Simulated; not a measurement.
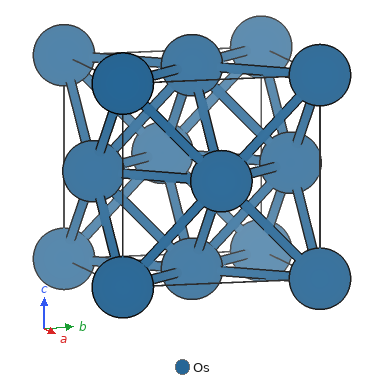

System: Os, space group Fm-3m (No. 225). The picture shows the conventional cell.

Structure:
```
CELL_PARAMETERS angstrom
0.00000 1.94500 1.94500
1.94500 0.00000 1.94500
1.94500 1.94500 0.00000
ATOMIC_POSITIONS crystal
Os 0.00000 0.00000 0.00000
```

One of the inputs:
```
crystal:
  lattice:
    - [0.0, 1.945, 1.945]
    - [1.945, 0.0, 1.945]
    - [1.945, 1.945, 0.0]
  atoms:
    - { symbol: Os, position: [0.0, 0.0, 0.0] }
kpoints:
  mp_grid: { grid: [14, 14, 14] }
  band_path:
    path:
      - [0.0, 0.0, 0.0]
      - [0.5, 0.0, 0.5]
      - [0.625, 0.25, 0.625]
      - [0.375, 0.375, 0.75]
      - [0.0, 0.0, 0.0]
      - [0.5, 0.5, 0.5]
      - [0.5, 0.25, 0.75]
      - [0.5, 0.0, 0.5]
    npoints: 14
scf:
  occupations: { method: fermi_dirac, width: 0.03 }
hamiltonian:
  xc: pbe
  pseudopotentials: { kind: paw }
output:
  forces: true
  stress: true
  eigenvalues: true
  efg: { contact_densities: true }
  populations: true
  bader: true
  dos: { projected: true, de: 0.2, e_range: [-14, 8] }
  write_density: true
  write_potential: true
  elf: true
  volumetric_format: npy
```

Run as:
```bash
dft run input.yaml --threads 1 --pin off --max-ram 2048MiB --backend cpu --events-out ev --progress --plain --runs-dir out
```

How it was computed, with an electronic-structure code: periodic Kohn-Sham DFT of a crystal at fixed atoms, scaled to the stated factor times the given cell; pressure positive in compression. Level: PBE.

- method: frozen-core PAW
- relativity: scalar
- k mesh: 14×14×14
- occupations: Fermi–Dirac
- smearing width: 0.03 eV
- wave cutoff: 420 eV
- PAW set: soft_2

V(given) is 14.72 Å³/atom.

Predict the pressure against V/V(given). The V/V(given) takes the values 0.941, 0.970, 1.000, 1.030, 1.060.

The pressure falls from 15.2 GPa at V/V(given) 0.941 to −26.8 GPa at 1.060, and changes sign near 0.975. The volume at zero pressure from a fit of the pressures is 14.3 Å³/atom. The bulk modulus from that fit is 392 GPa.

| V/V(given) | pressure (GPa) |
| --- | --- |
| 0.941 | 15.2 |
| 0.970 | 1.9 |
| 1.000 | −9.4 |
| 1.030 | −18.9 |
| 1.060 | −26.8 |

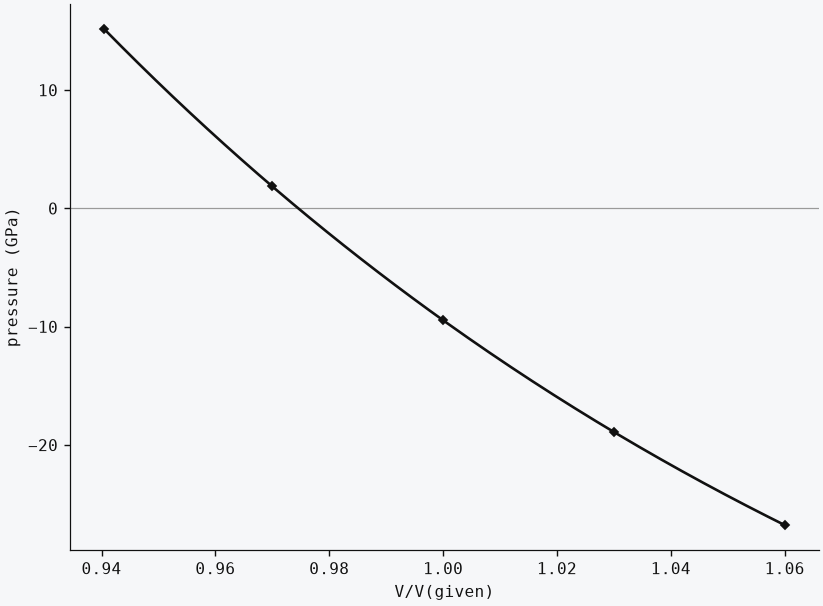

Keep in mind: no spin-orbit coupling on heavy atoms.

Time and hardware: 5 timed runs behind this took 1.9 to 5.3 s of wall time each (median 1.9 s), on one thread of Arm Neoverse V2. The hosts were shared, and the program was a development build.
